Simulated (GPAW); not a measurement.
System: C (space group Fd-3m).

Method: PAW DFT in plane waves, on a grid or in atomic orbitals, no spin polarisation; energies at scaled volumes of the given cell, shape and fractions fixed, counted from the fit's minimum, third-order Birch-Murnaghan fit (GPAW 26.7.0). All runs: no spin polarisation.

- occupations: Fermi–Dirac
- smearing width: 0.05 eV

Settings that differ: PBEsol: wave cutoff 800 eV, k mesh 13×13×13, potentials PAW-data-sets-made-by gpaw-setup-for-the-functional; r2SCAN: wave cutoff 800 eV, k mesh 13×13×13, potentials GPAW-PAW-data-sets-(gpaw-data-1.2.1); PBE: wave cutoff 1100 eV, k mesh 10×10×10, potentials SG15-ONCV-1.2; BP86: wave cutoff 800 eV, k mesh 10×10×10, potentials PAW-data-sets-made-by gpaw-setup-for-the-functional; vdW-DF: wave cutoff 800 eV, k mesh 10×10×10, potentials GPAW-PAW-data-sets-(gpaw-data-1.2.1).

What does the calculation give for the energy against volume, with one curve for each functional? The cases: PBEsol; r2SCAN; PBE; BP86; vdW-DF.

The fitted equilibrium volumes, smallest first, are PBEsol 5.616, r2SCAN 5.644, PBE 5.680, BP86 5.740, vdW-DF 5.829 Å³/atom. The fitted bulk moduli, smallest first, are vdW-DF 410.1, BP86 424.5, PBE 431.1, PBEsol 450.2, r2SCAN 450.8 GPa.

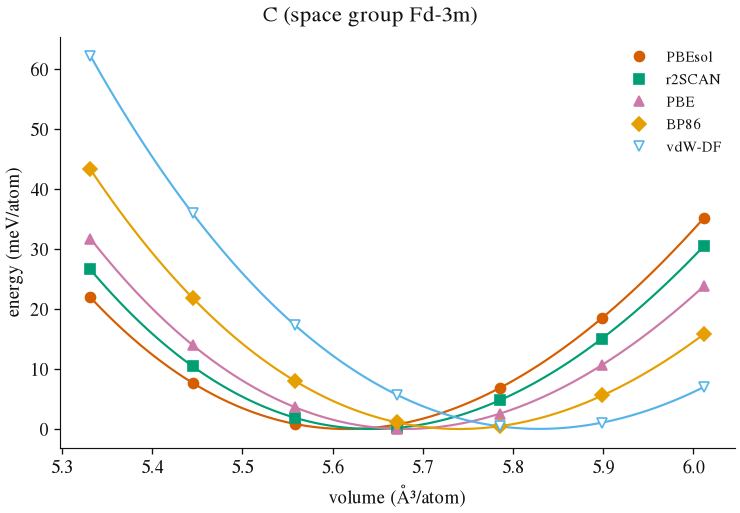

Caveats: the fit and the printed pressures may not fully agree, or the minimum may lie near the end of the range (r2SCAN).

Wall-clock times with 2 atoms in the input: PBE equation of state, 46 s; BP86 equation of state, 47 s; vdW-DF equation of state, 50 s; PBEsol equation of state, 86 s; r2SCAN equation of state, 5.3 min. They ran on one thread of various Arm Neoverse and Intel Xeon processors. The times give a sense of scale, and aren't a controlled comparison. The hosts were shared, so the times are rough.
